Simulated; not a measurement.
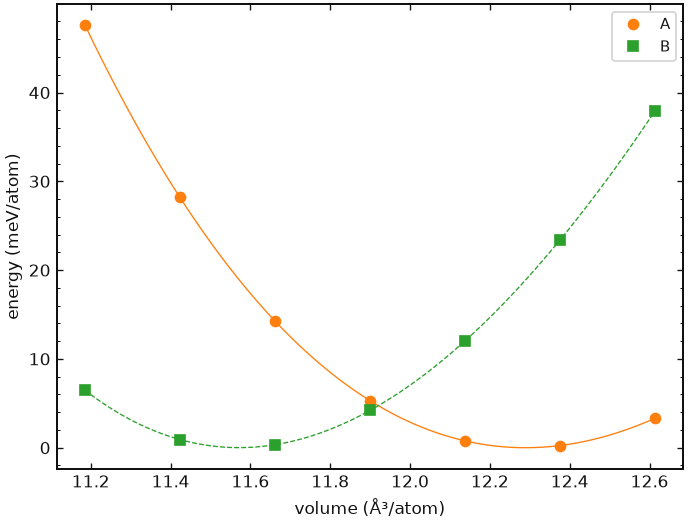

The figure shows the energy against volume, with one curve for each functional, for ZnO (space group P6_3mc). The labels are replaced by letters. In alphabetical order the cases are: PBE; PBEsol + D3(BJ).

Method: plane-wave DFT, no spin polarisation; energies at scaled volumes of the given cell, shape and fractions fixed, counted from the fit's minimum, third-order Birch-Murnaghan fit. All runs: no spin polarisation.

```csv
setting,value
k mesh,9×9×5
occupations,Fermi–Dirac
smearing width,0.05 eV
```

Question: Which letter stands for which functional?

Answer: A: PBE; B: PBEsol + D3(BJ).

Keep in mind: the atomic fractions, and in a volume scan the shape, are frozen while scaling, which makes layered, chain and framework solids too stiff.

Time and hardware: 16 timed runs behind this (inputs of 4 atoms) took 5.3 s to 2 min of wall time each (median 14 s), on 2 threads of Intel Xeon at 2.5 GHz (Skylake/Cascade Lake). The hosts were shared, and the program was a development build.
